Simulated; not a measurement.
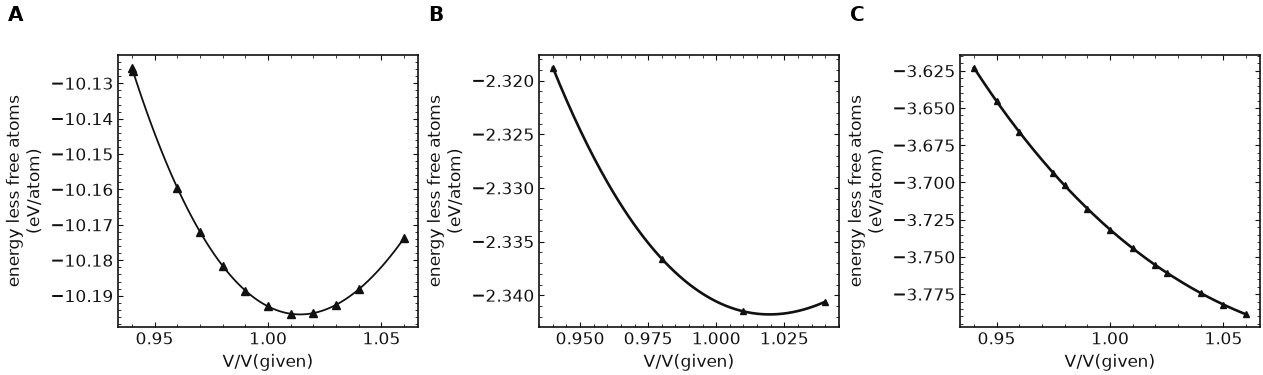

Each panel shows the energy less free atoms against V/V(given) for one of these solids: AgI, P4/nmm (No. 129), 31.5 Å³/atom; Sb, Fm-3m (No. 225), 24.5 Å³/atom; TaN, P-6m2 (No. 187), 10.8 Å³/atom.

Calculation: periodic Kohn-Sham DFT of a crystal at fixed atoms, scaled to the stated factor times the given cell; pressure positive in compression, energy less spherical unpolarised free atoms. Level: PBE.

Q: Match the panels to the solids.

A: A is TaN (energy less free atoms from −10.1951 eV/atom to −10.1256 eV/atom, V0 10.93 Å³/atom, B0 335 GPa); B is AgI (energy less free atoms from −2.3415 eV/atom to −2.3188 eV/atom); C is Sb (energy less free atoms from −3.7886 eV/atom to −3.6229 eV/atom).

For AgI, limits of the calculation: no spin-orbit coupling on heavy atoms; shape and atomic fractions are frozen while scaling, which makes layered, chain and framework solids too stiff.

For Sb, limits of the calculation: no spin-orbit coupling on heavy atoms; the volumes run don't bracket the minimum of the energy, so any equilibrium value is extrapolated.

For TaN, limits of the calculation: no spin-orbit coupling on heavy atoms; shape and atomic fractions are frozen while scaling, which makes layered, chain and framework solids too stiff.

Timing: 28 timed runs behind this needed 2.6 to 62 s of wall time each (median 18 s), on one thread of Arm Neoverse V2 or Intel Xeon 6975P-C (Granite Rapids). Launch command of the longest: `dft run input.yaml --threads 1 --pin off --max-ram 3072MiB --backend cpu --events-out ev --progress --plain --runs-dir out`. The hosts were shared with other jobs. The program was a development build.
